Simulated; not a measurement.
## Electronic structure of Fe₁₅Co in real space

```xyz
16
Lattice="5.5249 0.0000 0.0000 0.0000 5.5249 0.0000 0.0000 0.0000 5.5249" Properties=species:S:1:pos:R:3 pbc="T T T"
Fe    2.7624    2.7624    2.7624
Fe    2.7624    0.0000    2.7624
Fe    2.7624    2.7624    0.0000
Fe    0.0000    2.7624    2.7624
Fe    2.7624    0.0000    0.0000
Fe    0.0000    0.0000    2.7624
Fe    0.0000    2.7624    0.0000
Fe    1.3816    1.3816    1.3816
Fe    1.3816    4.1433    1.3816
Fe    1.3816    1.3816    4.1433
Fe    4.1433    1.3816    1.3816
Fe    4.1433    4.1433    1.3816
Fe    1.3816    4.1433    4.1433
Fe    4.1433    1.3816    4.1433
Fe    4.1433    4.1433    4.1433
Co    0.0000    0.0000    0.0000
```

Space group Pm-3m; a structure from a database of computed crystals, not necessarily the ambient phase; changed on purpose from its base cell (volume × 0.97, shape and atoms relaxed); computed pressure about 7 GPa in this cell; spin-polarised.

Level of theory: DFT PBEsol, scalar-relativistic, plane waves, PAW.

The density is the valence pseudo-density of a PAW calculation; it isn't the true density close to the nuclei.

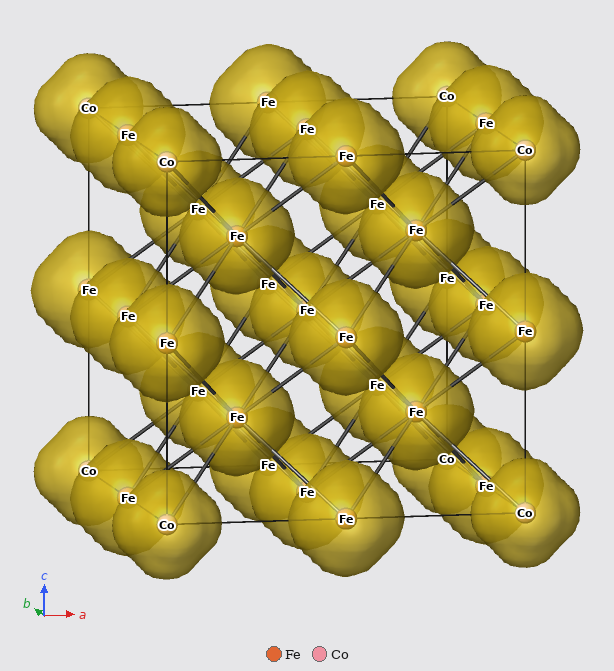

Figure 1. Isosurface of the magnetisation density (up minus down) at +0.15 e/Å³ (yellow), seen slightly off an axis. Sticks mark near contacts.

Which atoms carry the moments, and with what signs?

The largest spin moments sit on Fe: +2.1 μB (×15); Co: +1.7 μB in one cell of 16 atoms: parallel main moments (a ferromagnetic arrangement) in this solution. The cell of the calculation (16 atoms) carries 33.4 μB of net spin moment.

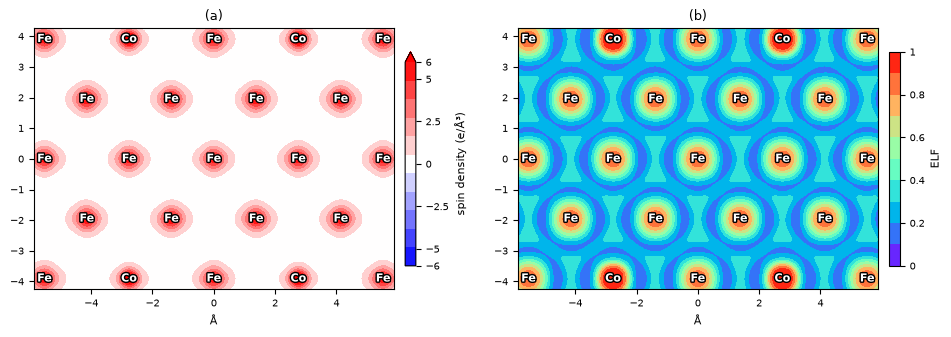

Figure 2. (a) magnetisation density (up minus down); (b) ELF on the (011̄) plane of the conventional cell.

What do the fields say about this system?

Atoms in the plane: Fe and Co. Fe–Fe (2.39 Å): the ELF is about 0.25 at the midpoint (no shared electron pair shows on this line). Fe–Co (2.39 Å): the ELF is about 0.25 at the midpoint (no shared electron pair shows on this line). The features right at Fe and Co lie inside the PAW spheres, where the map follows smoothed inner orbitals and isn't to be read closely.

Metal or insulator at this level of theory?

It is gapless in this calculation (a metal or semimetal).

Time and hardware: the PBEsol relaxation behind this (16 atoms in its input) took 2.6 min of wall time on 4 threads of Intel Xeon at 2.5 GHz (Skylake/Cascade Lake), with a peak memory of 1.6 GiB. Command: `dft run input.yaml --threads 4 --pin off --max-ram 10240MiB --backend cpu --events-out ev --progress --plain --runs-dir out`. The host was shared, and the program was a development build.
